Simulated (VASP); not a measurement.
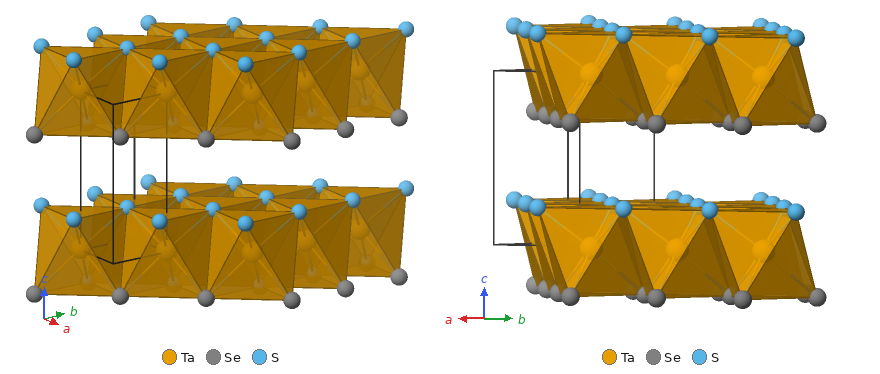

Polyhedra are drawn about Ta (bonds: S–Ta below 2.8 Å and Se–Ta below 2.9 Å); other atoms are plain spheres. Two views of the same piece.

System TaSeS (space group P3m1, No. 156); source of the atomic positions: a cell listed in the Materials Project, as set up for an electronic-structure calculation.

What figure surrounds each Ta atom, and what does it share with the other drawn polyhedra?

Ta: TaSe3S3 octahedron, sharing edges with six neighbours.

What is the connectivity of the polyhedra: isolated, groups, chains, layers or framework?

They form layers of edge-sharing octahedra parallel to (001).

The PBE single point behind this (3 atoms in its input) needed 53 s (wall time) on one MPI rank of Intel Xeon Platinum 8488C (Sapphire Rapids). The host was shared with other jobs, which can slow a run.
